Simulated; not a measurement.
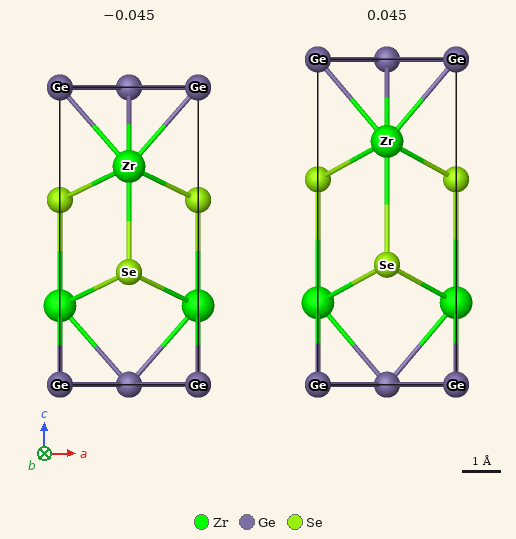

A crystal of ZrGeSe (set up in P4/nmm), under strain along c alone (the other axes held, atoms relaxed), with energies (extrapolated to zero smearing) counted from the relaxed crystal, which is the row at zero. The picture shows the first and the last member. The picture is a ball-and-stick view of the cell of the calculation, seen along the b axis.

Computed with an electronic-structure code: DFT r2SCAN, scalar-relativistic, plane waves, PAW. (plane-wave cutoff 500 eV; k-point mesh 10 × 10 × 4; occupations gaussian; smearing width 0.1 eV; no spin polarisation; atoms relaxed in a fixed cell; force threshold 0.008 eV/Å)

```tsv
strain	energy (meV/atom)	a (Å)	c (Å)
−0.045	24.39	3.719	7.998
−0.03	10.07	3.719	8.124
−0.015	2.37	3.719	8.249
0.0	0.00	3.719	8.375
0.015	1.64	3.719	8.501
0.03	?	?	?
0.045	11.67	3.719	8.752
```

**One row is withheld. What does the calculation give there?**

A parabola through three neighbouring rows (0.0, 0.015, 0.045) gives, with Lagrange weights, (−0.3333)(0.00) + (1.0000)(1.64) + (0.3333)(11.67) = 5.53 meV/atom. The calculation gives 5.90 meV/atom (a = 3.719 Å, c = 8.626 Å). The estimate is 0.37 meV/atom too low. From the first member to the last: Se–Zr 2.845 → 3.319 Å, Ge–Zr 2.823 → 2.884 Å, Se–Zr 2.781 → 2.822 Å.

The whole series:

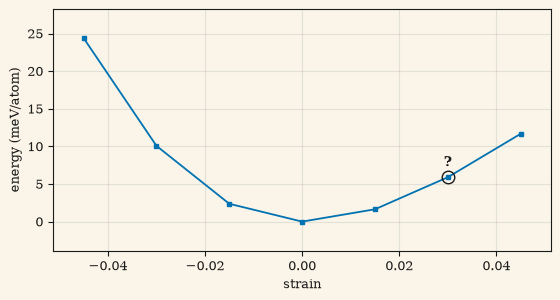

Each member starts from this one structure; whether another phase lies lower wasn't checked.

Wall time of the runs with 6 atoms in the input, where recorded: r2SCAN single point, 1.7 min; r2SCAN relaxation (6 runs), 85 s to 8.6 min each. They ran on one thread of Arm Neoverse N1 or Intel Xeon 6975P-C (Granite Rapids). The times give a sense of scale, and aren't a controlled comparison. The hosts were shared, so the times are rough. The program was a development build.
